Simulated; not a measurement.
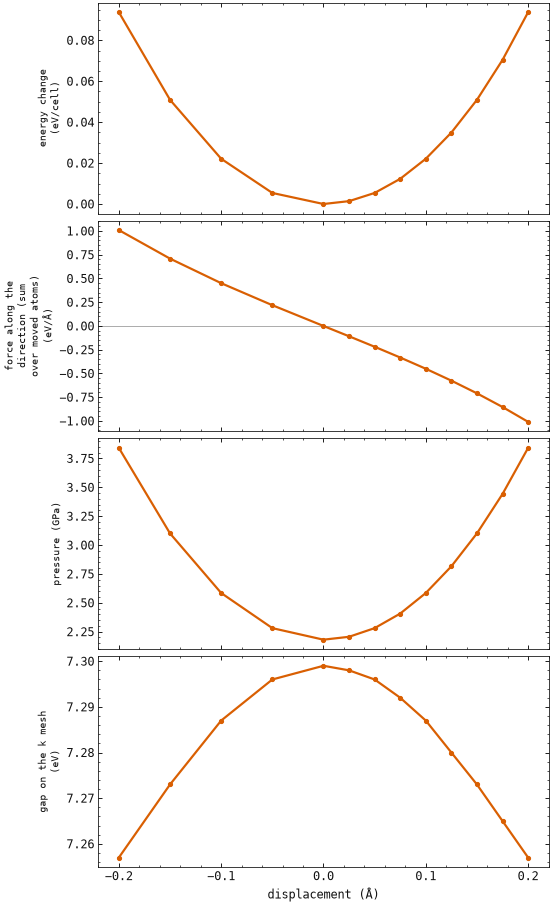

Figure. Energy change, force along the direction (sum over moved atoms), pressure and gap on the k mesh against displacement for CaF₂, space group Fm-3m (No. 225).

The points at displacement −0.15, −0.05, 0.1 and 0.2 follow from computed ones by symmetry.

The energy rises on both sides of the starting structure, which is therefore the lowest of these points. The energy change is 0.0937 eV/cell at displacement −0.200 Å and 0.0937 eV/cell at 0.200 Å; the lowest computed point is at displacement 0.000 Å (0.0000 eV/cell), and no other minimum shows. The force along the direction (sum over moved atoms) falls from 1.01 eV/Å at displacement −0.200 Å to −1.01 eV/Å at 0.200 Å, and changes sign near 0.000 Å. The pressure goes from 3.841 GPa at displacement −0.200 Å to 3.841 GPa at 0.200 Å, not monotonically, with a low of 2.181 GPa at 0.000 Å. The gap on the k mesh stays open and runs from 7.257 eV at displacement −0.200 Å to 7.257 eV at 0.200 Å, with its largest value, 7.299 eV, at 0.000 Å.

Calculation: all atoms of one element of a crystal moved along a line, all else fixed, by plane-wave density functional theory with PAW datasets, free energies less that of the undisturbed cell, pressure positive in compression; scalar-relativistic. Level: PBE, no spin polarisation.

wave cutoff 420 eV; k mesh 8×8×8; occupations Gaussian; smearing width 0.05 eV; k shift (0, 0, 0) (mesh steps); start as given; moved element Ca; direction (0.5774, 0.5774, 0.5774) (Cartesian unit vector).

Structure:
```xyz
3
Lattice="0.0000 2.7313 2.7313 2.7313 0.0000 2.7313 2.7313 2.7313 0.0000" Properties=species:S:1:pos:R:3 pbc="T T T"
Ca    0.0000    0.0000    0.0000
F     1.3656    1.3656    1.3656
F     4.0969    4.0969    4.0969
```

Keep in mind: reference crystal is not relaxed.

Time and hardware: 9 of the runs behind this (PBE single point; inputs of 3 atoms) took 1.5 to 6.5 s of wall time each (median 5.6 s), on one thread of Arm Neoverse V1 (where recorded). Launch command of the longest: `dft run input.yaml --threads 1 --pin off --max-ram 1228MiB --backend cpu --events-out ev --progress --plain --runs-dir out`. Some hosts were shared, so the times are rough. The program was a development build.
